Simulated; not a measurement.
Geometry relaxation, with input and output: Ge

Ge (P6₃/mmc, 4 atoms in the cell), computed with DFT PBEsol, scalar-relativistic, plane waves, PAW, no spin polarisation.

The structure derives from a Materials Project entry. Figures and captions count atoms from 1; the log counts them from 0 in places.

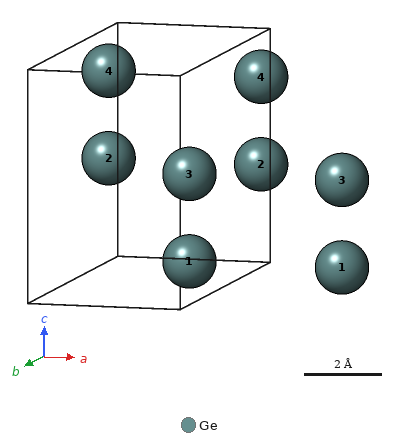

The input geometry (spheres-only view of the cell of the calculation, repeated 2 × 1 × 1, seen at an oblique angle; atoms are numbered from 1 in the order of the input). An atom can appear more than once, as a periodic image.

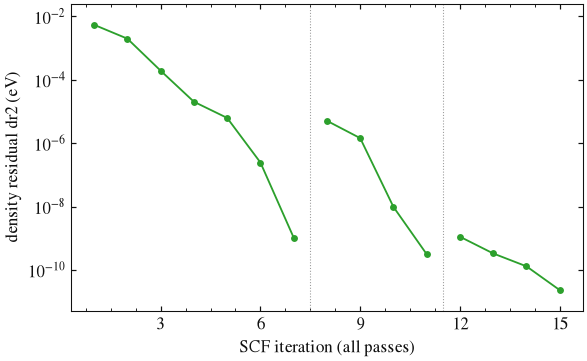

Convergence of the self-consistent field: density residual dr2 against the SCF iteration. The dotted lines part the SCF passes of the relaxation: geometry steps, rejected trials and re-solves on a re-selected basis. The passes take 7, 4 and 4 iterations.

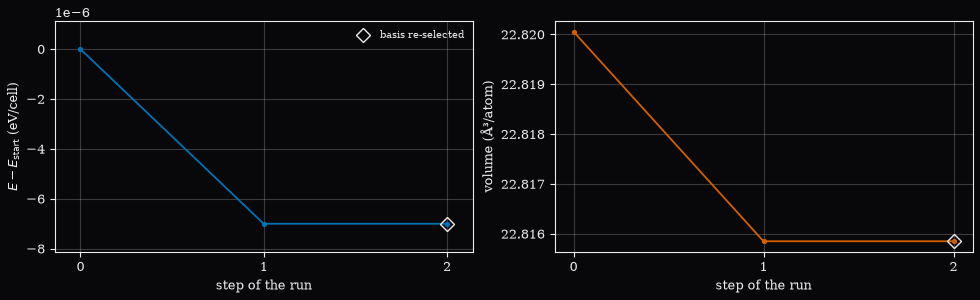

Progress of the relaxation, step by step (the first geometry is step 0 here and step 1 in the log). No atom moves by more than 0.005 Å relative to the cell. The space group stays P6_3/mmc (No. 194). The energy falls by next to nothing (0.0 meV per cell of the calculation) in 1 geometry step. Largest force component: 0.005 eV/Å at the start, 0.0045 eV/Å at the end. The pressure goes from −0.01 to 0.00 GPa. A last SCF at the same geometry on a re-selected plane-wave basis shifts the energy by next to nothing (0.0 meV per cell of the calculation). (Atoms are counted from 1 in the order of the input.)

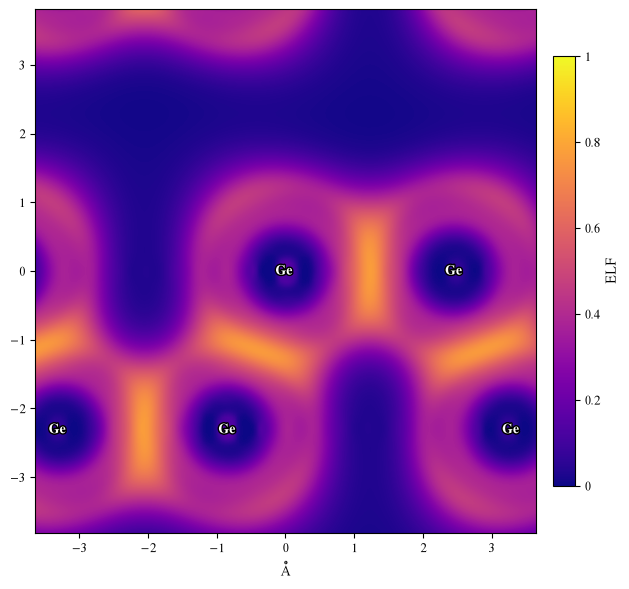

Electron localisation function on the (110) plane of the conventional cell. Atoms in the plane: Ge. The fields are those of the smooth PAW valence density.

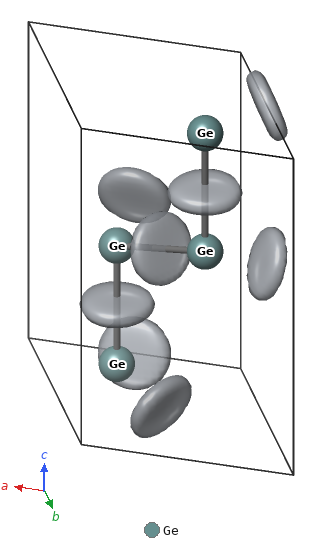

Isosurface of the electron localisation function at 0.65 (grey), seen at an oblique angle. Core shells and regions of very low density are left out. Sticks mark near contacts. The outline is the cell set on symmetry axes.

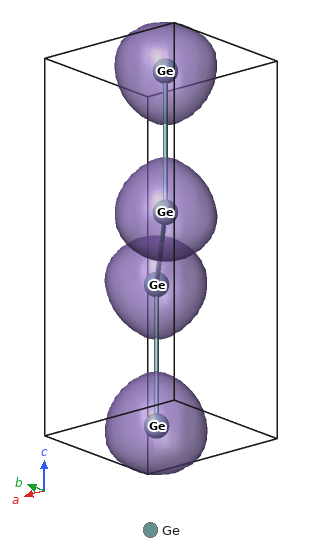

Isosurface of the valence pseudo-density at 0.6 e/Å³ (purple), seen at an oblique angle. Sticks mark near contacts. The outline is the cell set on symmetry axes. At this value the density breaks into separate islands; it holds about 75 % of the electrons treated as valence (semicore included). It is pinched off along the Ge–Ge (2.45 Å) contacts. On the grid the lowest density along these lines, outside the cores, is 0.5 e/Å³ (Ge–Ge, 2.45 Å).

The input that produced these results follows, with the program's output.

Input file:
```yaml
crystal:
  lattice:
    - [3.9986409616, 0.0, 0.0]
    - [-1.9993204808, 3.4629246533, 0.0]
    - [0.0, 0.0, 6.5920608954]
  atoms:
    - { symbol: Ge, position: [0.6666666667, 0.3333333333, 0.0627779679] }
    - { symbol: Ge, position: [0.3333333333, 0.6666666667, 0.5627779679] }
    - { symbol: Ge, position: [0.6666666667, 0.3333333333, 0.4372220321] }
    - { symbol: Ge, position: [0.3333333333, 0.6666666667, 0.9372220321] }
basis:
  ecutwfc: 420
kpoints:
  mp_grid: { grid: [12, 12, 6] }
hamiltonian:
  xc: pbesol
scf:
  occupations: { method: gaussian, width: 0.1 }
output:
  forces: true
  stress: true
  eigenvalues: true
  write_density: true
  write_potential: true
  elf: true
  volumetric_format: npy
relax:
  adjacent_minimum: "off"
  f_tol: 0.005
  max_steps: 80
  cell: { stress_tol: 0.05 }
```

Launched with:
```bash
dft run input.yaml --threads 2 --pin off --max-ram 5120MiB --backend cpu --events-out ev --progress --plain --runs-dir out
```

The program's output:
```
Engine: dft, aarch64-unknown-linux-gnu
Pseudopotentials: kind: paw
Pseudopotential: Ge, paw, valence charge 14, recommended cutoff 420 eV (normal), Ge.paw
Functional definition: PBEsol
  exchange = pbesol_x
  correlation = pbesol_c
Crystal: 4 atoms, lattice volume = 91.280 Å³
Basis set: ecut = 420 eV, 1787 PW (Γ), exchange–correlation on 54×54×90 points (8 copies of the dense FFT grid, shifted against one another)
Bands: 34, of which v1, the nominal top of the filled ones, is band 28 counted from 1 (27 counted from 0)
Symmetry: 24 space group operations
Space group: P63/mmc (ITA 194), of the structure as read, at distance tolerance 4.5e-5 Å
k-points: 76 of 864
Non-local potential: Ge, projectors of the file, l = 0: 2, l = 1: 2, l = 2: 3, l = 3: 1
PAW form: soft (Blöchl's): semilocal exchange-correlation on the pseudo side does not see the compensation charge
PAW frozen core: Ge, regenerated for the run's functional, and the local potential with it (the file was generated under x = pbe(κ = 0.804, μ = 0.2195149727645171), c = pbe(β = 0.06672455060314922))
PAW one-centre angular grid: Ge, 590 points (default); XC on 64 Gauss nodes
Initial density: superposition of atomic densities (neutral atoms: chi_scale 0, normalization atom), corrected by the library's trained network
Initial wavefunctions: pseudopotential atomic-orbital guess
Functional: x = pbesol(κ = 0.804, μ = 0.12345679012345678), c = pbesol(β = 0.046)
SCF iter   1: F=—  HF=-17013.926891 eV  |F-HF|=—  |Δ(HF+E_count)|=         —  Δρ=2.26e-3  dr2=5.45e-3  ethr=1.77e-3  ⟨swp⟩=5.7  Hψ=9809  notcnv=0  defer=1
preconditioner: auto → Resta (q_TF=auto, 2.515 Å⁻¹)  ε∞=2.7  [insulator: Δε(μ)=0.144 eV  Ē_g=22.480 eV  σ=0.100 eV  W_gap=0.65  n_scr=22 (ndim 8)  ℏωp=29.1 eV  f_vac=0.072  D(μ)=0.12/eV (n_scr^D=0)  ε∞_Penn≈2.7]
SCF iter   2: F=—  HF=-17013.923430 eV  |F-HF|=—  |Δ(HF+E_count)|=   3.46e-3  Δρ=1.43e-3  dr2=1.99e-3  ethr=9.74e-6  ⟨swp⟩=2.0  Hψ=5321  notcnv=0  defer=1
SCF iter   3: F=—  HF=-17013.923554 eV  |F-HF|=—  |Δ(HF+E_count)|=   1.24e-4  Δρ=6.84e-4  dr2=1.94e-4  ethr=3.55e-6  ⟨swp⟩=2.0  Hψ=4611  notcnv=0  defer=1
SCF iter   4: F=—  HF=-17013.923285 eV  |F-HF|=—  |Δ(HF+E_count)|=   2.69e-4  Δρ=1.68e-4  dr2=2.03e-5  ethr=3.47e-7  ⟨swp⟩=2.0  Hψ=4611  notcnv=0  defer=1
SCF iter   5: F=—  HF=-17013.923233 eV  |F-HF|=—  |Δ(HF+E_count)|=   5.19e-5  Δρ=1.20e-4  dr2=6.26e-6  ethr=3.62e-8  ⟨swp⟩=2.0  Hψ=3143  notcnv=0  defer=1
SCF iter   6: F=—  HF=-17013.923231 eV  |F-HF|=—  |Δ(HF+E_count)|=   1.91e-6  Δρ=2.38e-5  dr2=2.45e-7  ethr=1.12e-8  ⟨swp⟩=2.0  Hψ=4531  notcnv=0  defer=1
SCF iter   7: F=-17013.923231 eV  HF=-17013.923231 eV  |F-HF|=1.65e-9  |Δ(HF+E_count)|=   2.26e-7  Δρ=9.11e-7  dr2=1.04e-9  ethr=1.79e-10  ⟨swp⟩=10.2  Hψ=17436  notcnv=0
SCF 1 converged in 7 iterations: F = -17013.923231 eV  dr2 = 1.04e-9
  greatest PAW one-centre occupation: 0.998 electrons in one spin orbital (limit 2), on the Ge atom at site 3 (counted from 0), in its partial waves of l = 2
relax step   1: F+E_penalty+E_count = -17013.92323055 eV  Δ(F+E_penalty+E_count) = +0.000e0 eV  max|allowed force component| = 5.048e-3 eV/Å  Δτ_max = 0.0000 Å  P = -0.013 GPa  Ω = 91.280 Å³  (7 SCF iters, dr2 threshold 1.00e-7 eV, accepted)
Crystal: 4 atoms, lattice volume = 91.263 Å³
Basis set: ecut = 420 eV, 1763 PW (Γ), exchange–correlation on 54×54×90 points (8 copies of the dense FFT grid, shifted against one another)
Initial density: handed on by an earlier stage of this run
Initial wavefunctions: those handed on with the density
iter 1 solved again at ethr=6.91e-9 eV; its pass at ethr=3.10e-3 eV (dr2=3.87e-6 eV) is discarded
SCF iter   1: F=—  HF=-17013.923305 eV  |F-HF|=—  |Δ(HF+E_count)|=         —  Δρ=8.28e-5  dr2=5.08e-6  ethr=6.91e-9  ⟨swp⟩=3.1  Hψ=13122  notcnv=0
preconditioner: auto → Resta (q_TF=auto, 2.515 Å⁻¹)  ε∞=2.7  [insulator: Δε(μ)=0.163 eV  Ē_g=22.533 eV  σ=0.100 eV  W_gap=0.73  n_scr=22 (ndim 8)  ℏωp=29.1 eV  f_vac=0.064  D(μ)=0.12/eV (n_scr^D=0)  ε∞_Penn≈2.7]
SCF iter   2: F=—  HF=-17013.923239 eV  |F-HF|=—  |Δ(HF+E_count)|=   6.67e-5  Δρ=4.46e-5  dr2=1.44e-6  ethr=6.91e-9  ⟨swp⟩=2.0  Hψ=3008  notcnv=0
SCF iter   3: F=—  HF=-17013.923238 eV  |F-HF|=—  |Δ(HF+E_count)|=   4.98e-7  Δρ=2.89e-6  dr2=9.69e-9  ethr=2.57e-9  ⟨swp⟩=2.0  Hψ=3183  notcnv=0
SCF iter   4: F=-17013.923238 eV  HF=-17013.923238 eV  |F-HF|=1.82e-10  |Δ(HF+E_count)|=   1.09e-9  Δρ=6.16e-7  dr2=3.11e-10  ethr=2.84e-12  ⟨swp⟩=6.2  Hψ=12997  notcnv=0
SCF 2 converged in 4 iterations: F = -17013.923238 eV  dr2 = 3.11e-10
relax step   2: F+E_penalty+E_count = -17013.92323818 eV  Δ(F+E_penalty+E_count) = -7.626e-6 eV  max|allowed force component| = 4.492e-3 eV/Å  Δτ_max = 0.0009 Å  P = -0.003 GPa  Ω = 91.263 Å³  energy of the carried Pulay correction = +2.469e-6 eV  (4 SCF iters, dr2 threshold 1.59e-9 eV, accepted)
Initial wavefunctions: pseudopotential atomic-orbital guess (no wavefunctions were taken with the density)
iter 1 solved again at ethr=2.72e-7 eV; its pass at ethr=3.10e-3 eV (dr2=1.52e-4 eV) is discarded
SCF iter   1: F=—  HF=-17013.923302 eV  |F-HF|=—  |Δ(HF+E_count)|=         —  Δρ=1.57e-6  dr2=1.11e-9  ethr=2.72e-7  ⟨swp⟩=2.0  Hψ=15111  notcnv=0
eigensolver tolerance schedule: the retry pair's looser diagonalisation over-reported the residual by 137371.81 of it (diagonalisation noise at an unbounded share of the residual, at the tolerance the schedule requests for it); recorded, not acted on — ethr = c·dr2/N_el stays at c = 1.0e-1
SCF iter   2: F=—  HF=-17013.923238 eV  |F-HF|=—  |Δ(HF+E_count)|=   6.46e-5  Δρ=7.83e-7  dr2=3.29e-10  ethr=1.98e-12  ⟨swp⟩=3.0  Hψ=6847  notcnv=0
SCF iter   3: F=—  HF=-17013.923238 eV  |F-HF|=—  |Δ(HF+E_count)|=  2.95e-10  Δρ=4.31e-7  dr2=1.29e-10  ethr=1.00e-12  ⟨swp⟩=2.0  Hψ=4104  notcnv=0
SCF iter   4: F=-17013.923238 eV  HF=-17013.923238 eV  |F-HF|=4.37e-11  |Δ(HF+E_count)|=  4.00e-11  Δρ=2.03e-7  dr2=2.29e-11  ethr=1.00e-12  ⟨swp⟩=4.5  Hψ=11968  notcnv=0
SCF 3 converged in 4 iterations: F = -17013.923238 eV  dr2 = 2.29e-11
relax step   3: F+E_penalty+E_count = -17013.92323759 eV  Δ(F+E_penalty+E_count) = +5.893e-7 eV  max|allowed force component| = 4.493e-3 eV/Å  Δτ_max = 0.0000 Å  P = -0.003 GPa  Ω = 91.263 Å³  stress off target by 3.05e-2 GPa  SCF on the basis re-selected at this cell (its energy is not comparable with the rows above)  (4 SCF iters)
basis re-selected at this cell: Δ(F+E_penalty+E_count) = +5.893e-7 eV, ΔP = +0.000 GPa vs the last step (what re-selecting the basis moved, of the pressure what is left beyond the Pulay correction that the steps carried, after the strain that the cell walked since its last selection, with what the two solves' SCF thresholds leave and, on support functions, any second-order correction that the steps lacked; it is no measure of the basis error at this ecutwfc). This SCF's stress stands 3.05e-2 GPa from its target on what of the cell is left free (relax.cell.stress_tol is 5.00e-2 GPa) and its largest allowed force component is 4.49e-3 eV/Å (relax.f_tol is 5.00e-3 eV/Å): within both
SCF converged after 4 iterations
Free energy (F): -17013.923238 eV
Harris-Foulkes:  -17013.923238 eV  (|F-HF|=4.37e-11)
Internal energy: -17013.922634 eV  (E = F + TS)
E sigma→0 (E₀):  -17013.922936 eV
Entropy (-TS):   -0.000604 eV (-0.151 meV/atom)
Fermi energy:    8.410456 eV
--- Per-component energies (eV) ---
  E_band       = -610.119440
  E_kinetic    = 446.081127
  E_local      = -9925.184823  (includes V_loc(G=0)·N_el)
  E_nonlocal   = 1680.725976
  E_hartree    = 4350.332810
  E_xc         = -299.777615
  E_vxc        = -258.813956  (∫ρ·V_xc dr)
  E_paw        = -7916.687286  (= ΣΔE_a)
  E_vpaw       = -1253.595249  (= ΣTr[D̂ρ^β])
  E_aug_tail   = 0.001401  (compensation charges beyond the density's cutoff)
  E_ewald      = -5353.085970
  E_core_change = 3.671745  (= ΣΔE_core)
  E_smearing   = -0.000604  (= −TS)
  E_closure    = -0.000000  (closes the sum)
  Σ components = -17013.923238   (vs F -17013.923238, Δ=0.00e0)
--- Forces (eV/Å), atoms counted from 1 ---
  atom   1  Ge     0.00000000     0.00000000    -0.00449328
  atom   2  Ge    -0.00000000    -0.00000000    -0.00449328
  atom   3  Ge    -0.00000000     0.00000000     0.00449328
  atom   4  Ge     0.00000000    -0.00000000     0.00449328
  max |Σ_I F_I| component: 1.85e-17 eV/Å
--- Stress (GPa, compression-positive) ---
        0.011148       0.000000       0.000000
        0.000000       0.011148       0.000000
        0.000000       0.000000      -0.030476
  P = ⅓ Tr σ = -0.0027 GPa (-0.027 kbar)
--- Band table (eV; the first three rows and the last of 76) ---
  k-point 0: bands = ["-16.5006", "-16.5006", "-16.4625", "-16.4623", "-16.4623", "-16.4494", "-16.4368", "-16.4368", "-16.3845", "-16.3845", "-16.2602", "-16.2602", "-16.2465", "-16.2306", "-16.2269", "-16.2269", "-16.2088", "-16.2088", "-16.1790", "-16.1790", "-4.4103", "-2.3597", "0.7497", "6.9055", "6.9055", "8.2296", "8.2462", "8.3466", "8.5117", "8.5117", "10.6250", "10.6250", "11.1185", "12.9189"]
  k-point 1: bands = ["-16.4987", "-16.4987", "-16.4668", "-16.4668", "-16.4613", "-16.4499", "-16.4320", "-16.4320", "-16.3880", "-16.3880", "-16.2575", "-16.2575", "-16.2458", "-16.2320", "-16.2292", "-16.2292", "-16.2062", "-16.2062", "-16.1808", "-16.1808", "-4.3265", "-2.6269", "1.1861", "6.6831", "6.9793", "6.9793", "8.3331", "8.3331", "8.3362", "9.5296", "10.8034", "10.8034", "11.1991", "12.7236"]
  k-point 2: bands = ["-16.4933", "-16.4933", "-16.4757", "-16.4757", "-16.4583", "-16.4516", "-16.4216", "-16.4216", "-16.3973", "-16.3973", "-16.2508", "-16.2508", "-16.2436", "-16.2355", "-16.2349", "-16.2349", "-16.2000", "-16.2000", "-16.1856", "-16.1856", "-4.0784", "-3.1606", "2.2227", "5.0757", "7.1949", "7.1949", "7.9430", "7.9430", "8.6024", "9.5108", "11.2175", "11.2175", "12.2646", "12.2646"]
  k-point 75: bands = ["-16.5164", "-16.5164", "-16.4933", "-16.4933", "-16.4273", "-16.4273", "-16.3627", "-16.3627", "-16.3389", "-16.3389", "-16.3220", "-16.3220", "-16.2864", "-16.2864", "-16.2555", "-16.2555", "-16.1819", "-16.1819", "-16.1566", "-16.1566", "-1.2996", "-1.2996", "0.2142", "0.2142", "4.0753", "4.0753", "6.3635", "6.3635", "9.5868", "9.5868", "12.4337", "12.4337", "14.1440", "14.1440"]
--- Relaxed structure (2 steps of the walk, 2 accepted, 1 SCFs on fresh bases) ---
  F+E_penalty+E_count = -17013.92323759 eV   max|allowed force component| = 4.493e-3 eV/Å   (the final SCF, on the basis selected at the relaxed cell)
  cell:  # Å, volume = 91.2634 Å³
    - [3.9969678642059714, 0.0, 0.0]
    - [-1.9984839321029857, 3.4614757085124017, 0.0]
    - [0.0, 0.0, 6.59636513538382]
  atoms:
    - { symbol: Ge, position: [0.6666666666666666, 0.3333333333333333, 0.06291185653128789] }
    - { symbol: Ge, position: [0.3333333333333333, 0.6666666666666666, 0.5629118565312878] }
    - { symbol: Ge, position: [0.6666666666666666, 0.3333333333333333, 0.4370881434687121] }
    - { symbol: Ge, position: [0.3333333333333333, 0.6666666666666666, 0.937088143468712] }
```

Trajectory as extended XYZ (Å, eV, eV/Å), 3 frames, from step=1 to step=3:
```
4
Lattice="3.9986 0.0000 0.0000 -1.9993 3.4629 0.0000 0.0000 0.0000 6.5921" Properties=species:S:1:pos:R:3:forces:R:3 step=1 energy=-17013.92323 pressure_GPa=-0.01
Ge    1.9993    1.1543    0.4138    0.0000   0.0000   0.0050
Ge    0.0000    2.3086    3.7099    0.0000   0.0000   0.0050
Ge    1.9993    1.1543    2.8822    0.0000   0.0000  -0.0050
Ge    0.0000    2.3086    6.1782    0.0000   0.0000  -0.0050
4
Lattice="3.9970 0.0000 0.0000 -1.9985 3.4615 0.0000 0.0000 0.0000 6.5964" Properties=species:S:1:pos:R:3:forces:R:3 step=2 energy=-17013.92324 pressure_GPa=-0.00
Ge    1.9985    1.1538    0.4150    0.0000   0.0000  -0.0045
Ge    0.0000    2.3077    3.7132    0.0000   0.0000  -0.0045
Ge    1.9985    1.1538    2.8832    0.0000   0.0000   0.0045
Ge    0.0000    2.3077    6.1814    0.0000   0.0000   0.0045
4
Lattice="3.9970 0.0000 0.0000 -1.9985 3.4615 0.0000 0.0000 0.0000 6.5964" Properties=species:S:1:pos:R:3:forces:R:3 step=3 energy=-17013.92324 pressure_GPa=-0.00
Ge    1.9985    1.1538    0.4150    0.0000   0.0000  -0.0045
Ge    0.0000    2.3077    3.7132    0.0000   0.0000  -0.0045
Ge    1.9985    1.1538    2.8832    0.0000   0.0000   0.0045
Ge    0.0000    2.3077    6.1814    0.0000   0.0000   0.0045
```

Summary:

| quantity | value |
| --- | --- |
| outcome | converged |
| space group (tolerance 0.01 Å) | P6₃/mmc (194) |
| electrons treated | 56 |
| free energy | −17013.9232 eV |
| Fermi energy | 8.410 eV |
| gap on the k-point mesh | none (metallic) |
| pressure | 0.00 GPa |
| final volume | 91.26 Å³ |
| largest force (length of the vector) at the end | 0.004 eV/Å |
| final cell | a = 3.997 Å, b = 3.997 Å, c = 6.596 Å, α = 90.00°, β = 90.00°, γ = 120.00° |
| hardware | 2 threads of Arm Neoverse V2, 24 GiB of memory available, shared host |
| wall time | 15 s (CPU time 30 s) |
| peak memory | 0.47 GiB |
